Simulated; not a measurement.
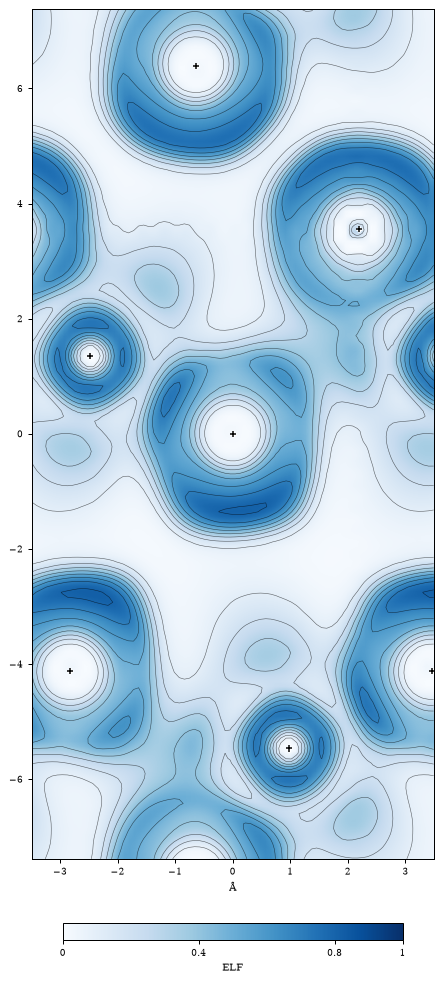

The electron localisation function on a plane through atoms (crosses mark nuclei in the plane).

Level of theory: DFT PBE+D3(BJ), scalar-relativistic, plane waves, PAW.

Candidates:
A. WS₂ (slab), a = 3.16 Å, b = 3.16 Å, c = 32.30 Å, α = 90.00°, β = 90.00°, γ = 120.00°. 
B. Te₂W, a = 3.50 Å, b = 6.28 Å, c = 14.07 Å, α = 90.00°, β = 90.00°, γ = 90.00°. Space group Pmn2₁.

Q: Which candidate gave the map?

A: Candidate B: Te₂W on the (100) plane of the conventional cell, which holds Te and W. Te–W (2.83 Å): the ELF peaks at about 0.75 between the atoms.

Of two timed runs behind this, the shorter took 42 s of wall time and the longer 90 s, on 1 to 8 threads of Intel Xeon 6975P-C (Granite Rapids) or Intel Xeon Platinum 8375C (Ice Lake). Shared hosts; development build.
